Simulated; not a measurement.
## Al₇Ga₈P₁₆: a changed input and its effect

System: Al₇Ga₈P₁₆ (defect cell, 31 atoms in the cell, total charge −1).
Method of the first run: DFT PBE, scalar-relativistic, plane waves, PAW, spin-polarised.

The structure derives from a Materials Project entry. Text and figures count atoms from 1; the logs count them from 0 in places.

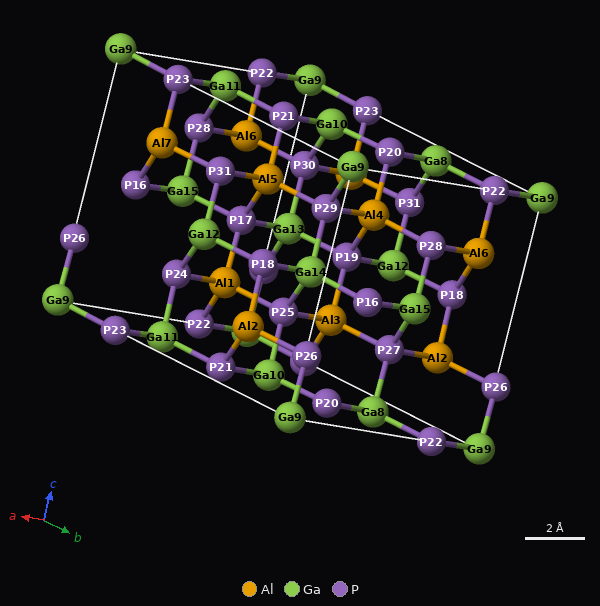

The structure as given in the input (ball-and-stick view of the cell of the calculation, seen at an oblique angle; atoms are numbered from 1 in the order of the input). Near neighbours in the crystal (not all of them lie inside the picture): Al has 4 P at 2.38 to 2.40 Å; Ga has 4 P at 2.37 to 2.41 Å; P has 1 Al at 2.38 Å and 2 Ga at 2.37 Å; P has 2 Al at 2.38 to 2.40 Å and 2 Ga at 2.39 to 2.41 Å.

The input, the first run:
```yaml
crystal:
  lattice:
    - [0.0, 7.7921502913, 5.5019999399]
    - [0.0, -7.7921502913, 5.5019999399]
    - [7.7921502913, 0.0, -5.5019999399]
  atoms:
    - { symbol: Al, position: [0.5030327824, 0.2479619367, 0.25] }
    - { symbol: Al, position: [-0.0020380633, 0.7530327824, 0.25] }
    - { symbol: Al, position: [0.25, 0.5, 0.25] }
    - { symbol: Al, position: [0.5020380633, 0.7520380633, 0.7550708457] }
    - { symbol: Al, position: [0.75, 0.5, 0.75] }
    - { symbol: Al, position: [0.25, 0.0, 0.75] }
    - { symbol: Al, position: [-0.0030327824, 0.2469672176, 0.7449291543] }
    - { symbol: Ga, position: [0.254626906, 0.7515024943, 0.0017609335] }
    - { symbol: Ga, position: [-0.0015024943, 0.0002584393, 0.0031244117] }
    - { symbol: Ga, position: [0.5015024943, 0.504626906, 0.0017609335] }
    - { symbol: Ga, position: [0.7502584393, 0.2484975057, 0.0031244117] }
    - { symbol: Ga, position: [-0.0028659725, 0.495373094, 0.4968755883] }
    - { symbol: Ga, position: [0.245373094, 0.2471340275, 0.4968755883] }
    - { symbol: Ga, position: [0.7497415607, 0.7528659725, 0.4982390665] }
    - { symbol: Ga, position: [0.5028659725, -0.0002584393, 0.4982390665] }
    - { symbol: P, position: [0.7495864081, -0.0004135919, 0.4920753958], spin: 0.5 }
    - { symbol: P, position: [0.4998161882, 0.2495289118, 0.4992194559] }
    - { symbol: P, position: [-0.0004710882, 0.7498161882, 0.4992194559] }
    - { symbol: P, position: [0.2511058994, 0.5011058994, 0.5015052053] }
    - { symbol: P, position: [0.5075110123, 0.7575110123, 0.0079246042], spin: 0.5 }
    - { symbol: P, position: [0.7503094559, 0.5005967323, 0.0007805441] }
    - { symbol: P, position: [0.2505967323, 0.0003094559, 0.0007805441] }
    - { symbol: P, position: [-0.0003993058, 0.2496006942, -0.0015052053] }
    - { symbol: P, position: [0.7504135919, 0.2424889877, 0.25], spin: 0.5 }
    - { symbol: P, position: [0.5003993058, 0.4988941006, 0.25] }
    - { symbol: P, position: [0.9924889877, 1.0004135919, 0.25], spin: 0.5 }
    - { symbol: P, position: [0.2488941006, 0.7503993058, 0.25] }
    - { symbol: P, position: [0.5004710882, 0.9996905441, 0.7502872764] }
    - { symbol: P, position: [0.7496905441, 0.7504710882, 0.7502872764] }
    - { symbol: P, position: [0.2494032677, 0.2501838118, 0.7497127236] }
    - { symbol: P, position: [1.0001838118, 0.4994032677, 0.7497127236] }
  host:
    lattice:
      - [3.8960751457, 0.0, 0.0]
      - [0.0, 3.8960751457, 0.0]
      - [0.0, 0.0, 5.5019999399]
    atoms:
      - { symbol: Al, position: [0.5, 0.5, 0.5] }
      - { symbol: Ga, position: [0.0, 0.0, 0.0] }
      - { symbol: P, position: [0.0, 0.5, 0.2511565535] }
      - { symbol: P, position: [0.5, 0.0, 0.7488434465] }
total_charge: -1
basis:
  ecutwfc: 420
  xc_grid: 2
kpoints:
  mp_grid: { grid: [3, 3, 3], shift: [0.0, 0.0, 0.0] }
hamiltonian:
  xc: pbe
scf:
  occupations: { method: gaussian, width: 0.01 }
output:
  forces: true
  stress: false
  eigenvalues: true
  populations: true
  charged_corrections:
    defect_position: [0.75, 0.0, 0.25]
    epsilon: [[11.5754, 0.0, 0.0], [0.0, 11.5754, 0.0], [0.0, 0.0, 11.6347]]
  write_density: true
  write_potential: true
  elf: true
  volumetric_format: npy
magnetization:
  spin_polarized: true
relax:
  adjacent_minimum: "off"
  f_tol: 0.025
  max_steps: 45
```

Launched with:
```bash
dft run input.yaml --threads 4 --pin off --max-ram 8192MiB --backend cpu --events-out ev --progress --plain --runs-dir out
```

Hardware: 4 threads of Arm Neoverse V1, 24 GiB of memory available, shared host.

Output, shortened to warnings, some set-up lines, iterations and results (the first run):
```
Basis set: ecut = 420 eV, 13067 PW (Γ), exchange–correlation on 128×128×128 points (8 copies of the dense FFT grid, shifted against one another)
Symmetry: 8 space group operations
k-points: 6 of 27 (time reversal used)
Initial density: superposition of atomic densities (chi_scale 0.1, normalization cell)
[...]
SCF iter   1: F=—  HF=-46128.909965 eV  |F-HF|=—  |Δ(HF+E_count)|=         —  Δρ=2.28e-2 (↑2.20e-2 ↓2.28e-2)  dr2=1.88e1  dr2_m=4.35e-2  M=1.296 μB ∫|m|=1.392 μB  β_m=0.30  …
SCF iter   2: F=—  HF=-46125.608200 eV  |F-HF|=—  |Δ(HF+E_count)|=    3.30e0  Δρ=1.59e-2 (↑1.52e-2 ↓1.59e-2)  dr2=7.80e0  dr2_m=2.82e-2  M=1.035 μB ∫|m|=1.151 μB  β_m=0.30  …
SCF iter   3: F=—  HF=-46123.876841 eV  |F-HF|=—  |Δ(HF+E_count)|=    1.73e0  Δρ=5.47e-3 (↑5.47e-3 ↓5.47e-3)  dr2=5.66e-1  dr2_m=1.90e-2  M=0.889 μB ∫|m|=1.009 μB  β_m=0.30  …
SCF iter   4: F=—  HF=-46123.876461 eV  |F-HF|=—  |Δ(HF+E_count)|=   3.80e-4  Δρ=2.35e-3 (↑2.35e-3 ↓2.08e-3)  dr2=8.72e-2  dr2_m=1.07e-2  M=0.889 μB ∫|m|=0.988 μB  β_m=0.30  …
SCF iter   5: F=—  HF=-46123.890601 eV  |F-HF|=—  |Δ(HF+E_count)|=   1.41e-2  Δρ=1.24e-3 (↑1.24e-3 ↓1.10e-3)  dr2=1.12e-2  dr2_m=6.00e-3  M=0.889 μB ∫|m|=0.974 μB  β_m=0.30  …
[... 22 lines ...]
SCF iter   5: F=—  HF=-46123.953448 eV  |F-HF|=—  |Δ(HF+E_count)|=   3.61e-7  Δρ=4.60e-6 (↑4.41e-6 ↓4.60e-6)  dr2=4.57e-7  dr2_m=1.53e-8  M=0.889 μB ∫|m|=0.937 μB  β_m=0.70  …
SCF iter   6: F=-46123.953449 eV  HF=-46123.953449 eV  |F-HF|=5.91e-8  |Δ(HF+E_count)|=   2.20e-7  Δρ=1.47e-6 (↑1.47e-6 ↓1.45e-6)  dr2=6.56e-8  dr2_m=1.83e-9  M=0.889 μB …
SCF iter   7: F=-46123.953449 eV  HF=-46123.953449 eV  |F-HF|=2.01e-9  |Δ(HF+E_count)|=   7.50e-8  Δρ=4.40e-7 (↑3.93e-7 ↓4.40e-7)  dr2=7.59e-9  dr2_m=6.32e-11  M=0.889 μB …
SCF 3 converged in 7 iterations: F = -46123.953449 eV  dr2 = 7.59e-9
relax step   3: F+E_penalty+E_count = -46123.95344866 eV  Δ(F+E_penalty+E_count) = -4.471e-3 eV  max|allowed force component| = 2.046e-2 eV/Å  Δτ_max = 0.0178 Å  (7 SCF …
SCF converged after 7 iterations
Magnetization: 0.8889 μB (103.4444 up, 102.5556 down)
Absolute magnetization: 0.9388 μB (∫|ρ↑−ρ↓|, with the PAW one-centre terms)
Spin contamination: 0.0065 ħ² per cell (⟨S²⟩ above its minimum at these occupations)
Per-site moments (μB) at R_I (Å): [(0.0039009954496819657, 0.9786848061565844), (0.0039009954496820403, 0.9786848061565838), (0.0036994383023484004, 0.9869371655577146), (0.003900995449681994, 0.9786848061565842), (0.0019412080759912296, 0.9850779780898916), (0.00194120807599131, …
Free energy (F): -46123.953449 eV
Harris-Foulkes:  -46123.953449 eV  (|F-HF|=2.01e-9)
Internal energy: -46123.953048 eV  (E = F + TS)
E sigma→0 (E₀):  -46123.953248 eV
Entropy (-TS):   -0.000401 eV (-0.013 meV/atom)
Fermi energy:    5.536043 eV
--- Per-component energies (eV) ---
  E_band       = -602.036545
  E_kinetic    = 2202.849046
  E_local      = -20911.381056  (includes V_loc(G=0)·N_el)
  E_nonlocal   = 4017.642183
  E_hartree    = 9584.187946
  E_xc         = -1814.308536
  E_vxc        = -1637.625836  (∫ρ·V_xc dr)
  E_paw        = -28295.965240  (= ΣΔE_a)
  E_vpaw       = -3441.893520  (= ΣTr[D̂ρ^β])
  E_aug_tail   = -0.000822  (compensation charges beyond the density's cutoff)
  E_ewald      = -10906.976569
  E_smearing   = -0.000401  (= −TS)
  E_closure    = -0.000000  (closes the sum)
  E_deformation_potential = -12.054604  (in the stress; not in F)
  Σ components = -46123.953449   (vs F -46123.953449, Δ=0.00e0)
--- Forces (eV/Å), atoms counted from 1 ---
  atom   1  Al     0.00000000    -0.01207325    -0.01547588
[...]
```

The input of the second run differs as follows (lines with − go, lines with + come):
```diff
-    - { symbol: P, position: [0.7495864081, -0.0004135919, 0.4920753958], spin: 0.5 }
+    - { symbol: P, position: [0.7495864081, -0.0004135919, 0.4920753958], spin: 0.75 }
-    - { symbol: P, position: [0.5075110123, 0.7575110123, 0.0079246042], spin: 0.5 }
+    - { symbol: P, position: [0.5075110123, 0.7575110123, 0.0079246042], spin: 0.75 }
-    - { symbol: P, position: [0.7504135919, 0.2424889877, 0.25], spin: 0.5 }
+    - { symbol: P, position: [0.7504135919, 0.2424889877, 0.25], spin: 0.75 }
-    - { symbol: P, position: [0.9924889877, 1.0004135919, 0.25], spin: 0.5 }
+    - { symbol: P, position: [0.9924889877, 1.0004135919, 0.25], spin: 0.75 }
-total_charge: -1
```

What does this change do to the results?

The total energies belong to different systems, so their difference says nothing on which is more stable or more accurate. The net moment of the cell goes from 0.89 to 1.89 μB. A charged cell is computed with a uniform neutralising background, so its energy and pressure depend on the cell and aren't those of a real crystal. The SCF takes 15 iterations over all geometry steps against 26. On the same kind of shared host the second run took about 0.58 times as long.

Output, shortened to warnings, some set-up lines, iterations and results (the second run):
```
Basis set: ecut = 420 eV, 13067 PW (Γ), exchange–correlation on 128×128×128 points (8 copies of the dense FFT grid, shifted against one another)
Symmetry: 8 space group operations
k-points: 6 of 27 (time reversal used)
Initial density: superposition of atomic densities (chi_scale 0.1, normalization cell)
[...]
SCF iter   1: F=—  HF=-46133.234480 eV  |F-HF|=—  |Δ(HF+E_count)|=         —  Δρ=2.25e-2 (↑2.12e-2 ↓2.25e-2)  dr2=1.55e1  dr2_m=1.00e-1  M=1.889 μB ∫|m|=2.048 μB  β_m=0.30  …
SCF iter   2: F=—  HF=-46130.870565 eV  |F-HF|=—  |Δ(HF+E_count)|=    2.36e0  Δρ=1.61e-2 (↑1.52e-2 ↓1.61e-2)  dr2=6.97e0  dr2_m=5.71e-2  M=1.889 μB ∫|m|=2.024 μB  β_m=0.30  …
SCF iter   3: F=—  HF=-46129.405609 eV  |F-HF|=—  |Δ(HF+E_count)|=    1.46e0  Δρ=5.15e-3 (↑5.00e-3 ↓5.15e-3)  dr2=5.00e-1  dr2_m=3.38e-2  M=1.889 μB ∫|m|=2.005 μB  β_m=0.30  …
SCF iter   4: F=—  HF=-46129.415350 eV  |F-HF|=—  |Δ(HF+E_count)|=   9.74e-3  Δρ=2.52e-3 (↑2.52e-3 ↓2.12e-3)  dr2=5.33e-2  dr2_m=1.93e-2  M=1.889 μB ∫|m|=1.997 μB  β_m=0.30  …
SCF iter   5: F=—  HF=-46129.433252 eV  |F-HF|=—  |Δ(HF+E_count)|=   1.79e-2  Δρ=1.70e-3 (↑1.70e-3 ↓1.36e-3)  dr2=1.50e-2  dr2_m=1.12e-2  M=1.889 μB ∫|m|=1.993 μB  β_m=0.30  …
[... 9 lines ...]
SCF iter   2: F=—  HF=-46129.467161 eV  |F-HF|=—  |Δ(HF+E_count)|=   1.37e-7  Δρ=3.00e-6 (↑2.98e-6 ↓3.00e-6)  dr2=2.29e-7  dr2_m=2.44e-8  M=1.889 μB ∫|m|=2.000 μB  β_m=0.49  …
SCF iter   3: F=-46129.467162 eV  HF=-46129.467162 eV  |F-HF|=1.16e-7  |Δ(HF+E_count)|=   2.99e-7  Δρ=1.62e-6 (↑1.62e-6 ↓1.54e-6)  dr2=7.12e-8  dr2_m=5.41e-9  M=1.889 μB …
SCF iter   4: F=-46129.467162 eV  HF=-46129.467162 eV  |F-HF|=7.20e-10  |Δ(HF+E_count)|=   1.41e-7  Δρ=2.50e-7 (↑2.50e-7 ↓1.98e-7)  dr2=1.64e-9  dr2_m=1.44e-10  M=1.889 μB …
SCF 2 converged in 4 iterations: F = -46129.467162 eV  dr2 = 1.64e-9
relax step   2: F+E_penalty+E_count = -46129.46716190 eV  Δ(F+E_penalty+E_count) = -2.684e-7 eV  max|allowed force component| = 6.470e-3 eV/Å  Δτ_max = 0.0000 Å  (4 SCF …
SCF converged after 4 iterations
Magnetization: 1.8889 μB (103.4444 up, 101.5556 down)
Absolute magnetization: 2.0046 μB (∫|ρ↑−ρ↓|, with the PAW one-centre terms)
Spin contamination: 0.0367 ħ² per cell (⟨S²⟩ above its minimum at these occupations)
Per-site moments (μB) at R_I (Å): [(0.004063175664975718, 0.9808033433550406), (0.0040631756649757425, 0.9808033433550388), (0.007713154891816802, 0.9867293591581177), (0.0040631756649756965, 0.9808033433550394), (0.005351560944092206, 0.985580485380203), (0.005351560944092455, 0.9855804853802036), …
Free energy (F): -46129.467162 eV
Harris-Foulkes:  -46129.467162 eV  (|F-HF|=7.20e-10)
Internal energy: -46129.466367 eV  (E = F + TS)
E sigma→0 (E₀):  -46129.466765 eV
Entropy (-TS):   -0.000795 eV (-0.026 meV/atom)
Fermi energy:    5.353146 eV
--- Per-component energies (eV) ---
  E_band       = -608.765378
  E_kinetic    = 2192.274837
  E_local      = -20957.852787  (includes V_loc(G=0)·N_el)
  E_nonlocal   = 4015.462090
  E_hartree    = 9604.692198
  E_xc         = -1805.195162
  E_vxc        = -1625.813707  (∫ρ·V_xc dr)
  E_paw        = -28295.824683  (= ΣΔE_a)
  E_vpaw       = -3442.218146  (= ΣTr[D̂ρ^β])
  E_aug_tail   = -0.000802  (compensation charges beyond the density's cutoff)
  E_ewald      = -10883.022058
  E_smearing   = -0.000795  (= −TS)
  E_closure    = -0.000000  (closes the sum)
  Σ components = -46129.467162   (vs F -46129.467162, Δ=0.00e0)
--- Forces (eV/Å), atoms counted from 1 ---
  atom   1  Al     0.00000000    -0.00130420    -0.00565703
  atom   2  Al     0.00000000     0.00130420    -0.00565703
[...]
```

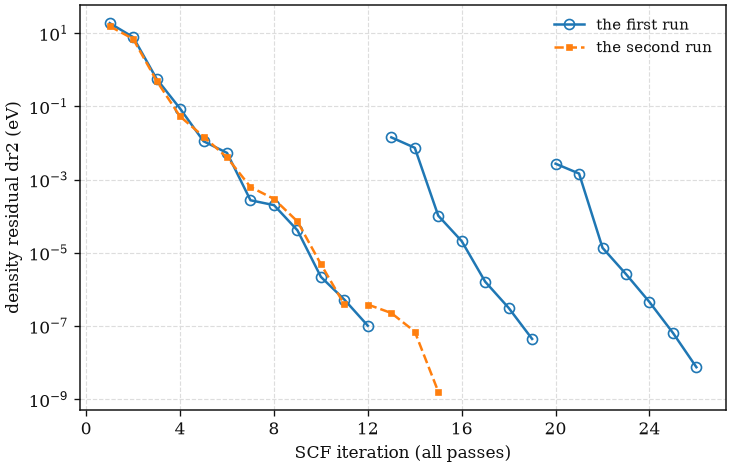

Convergence of the two runs: density residual dr2 against the SCF iteration. A break in a curve parts two SCF passes. The first run takes 26 iterations in all, and the second run takes 15.

The two runs side by side:

| quantity | the first run | the second run |
| --- | --- | --- |
| outcome | converged | converged |
| free energy per atom (eV) | −1487.8695 | −1488.0473 |
| gap on the mesh (eV) | 0.00 | 0.00 |
| net moment of the cell (μB) | 0.89 | 1.89 |
| absolute moment of the cell (μB) | 0.94 | 2.00 |
| largest force (eV/Å) | 0.023 | 0.008 |
| SCF iterations | 26 | 15 |
| irreducible k-points | 6 | 6 |
| wall time (shared host) | 4 min | 2.3 min |
